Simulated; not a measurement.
System: Gd, space group Im-3m (No. 229).

Starting cell:
```yaml
crystal:
  lattice:
    - [-2.02500, 2.02500, 2.02500]
    - [2.02500, -2.02500, 2.02500]
    - [2.02500, 2.02500, -2.02500]
  atoms:
    - { symbol: Gd, position: [0.00000, 0.00000, 0.00000] }
```

Calculation: all-electron LAPW DFT, collinear spins; energies at scaled volumes of the given cell, shape and fractions fixed, counted from the fit's minimum, third-order Birch-Murnaghan fit. Level: r2SCAN, collinear spin.

k mesh 9×9×9; occupations Fermi–Dirac; smearing width 0.05 eV; potentials all electron LAPW, scalar relativistic; program settings basis error eV/atom 0.001.

Describe the result: the energy against volume. The volume takes the values 31.22, 31.89, 32.55, 33.22, 33.88, 34.54, 35.21 Å³/atom.

A third-order Birch–Murnaghan fit gives V0 = 33.65 Å³/atom, B0 = 28.8 GPa. The energy is 19.13 meV/atom at volume 31.22 Å³/atom and 5.74 meV/atom at 35.21 Å³/atom; the lowest computed point is at volume 33.88 Å³/atom (0.18 meV/atom), in a single well.

```tsv
volume (Å³/atom)	energy (meV/atom)
31.22	19.13
31.89	9.60
32.55	3.50
33.22	0.49
33.88	0.18
34.54	1.98
35.21	5.74
```

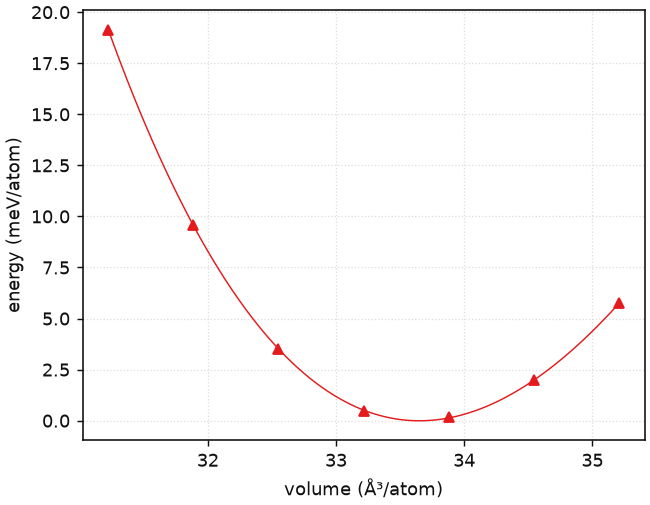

Time and hardware: the r2SCAN equation of state behind this took 72 s of wall time on 2 threads of Arm Neoverse V2. The host was shared with other jobs. The program was a development build.
